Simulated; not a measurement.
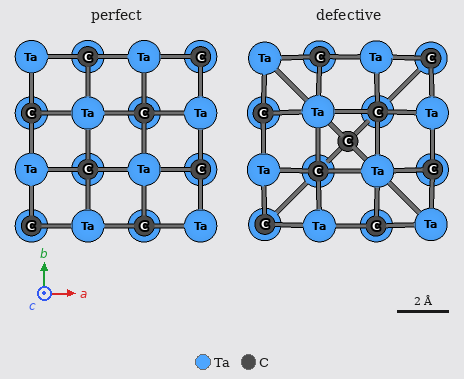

Left: perfect TaC. Right: the same region with one point defect, after relaxing the atoms in a supercell of 16 sites. Style: ball-and-stick. Shown: the atoms within 5.1 Å of one point, in a slice 4.2 Å thick across the line of sight, along the c axis.

Method: DFT PBE, scalar-relativistic, plane waves, PAW. Set-up: plane-wave cutoff 420 eV; k-point mesh 8 × 8 × 8; occupations gaussian; smearing width 0.1 eV; no spin polarisation. The cell is small and the k-mesh coarse, so the numbers are rough. The axes drawn are those of the host's conventional cell.

> Which defect is it?

An extra carbon atom is put between the host's atoms (an interstitial).

The charge state of the cell is 0.

> How does the lattice respond?

The C atom starts at a place that has, in the undisturbed host, about 4 C at 1.94 Å, 4 Ta at 1.94 Å around it and ends with 4 Ta at 2.04 Å, 4 C at 2.05 Å. Of the host's atoms, a carbon atom moves furthest from its site, by 0.11 Å. Relaxing the atoms from the host's sites lowers the energy by 1.49 eV. At a tolerance of 0.02 Å the relaxed supercell has space group F-43m.

Wall-clock times, where recorded: PBE single point (16 atoms), 8.3 s; PBE relaxation (17 atoms), 63 s. They ran on 4 threads of Arm Neoverse V2. Each time covers all that its run computed. The machines were shared, so the times are rough. The program was a development build.
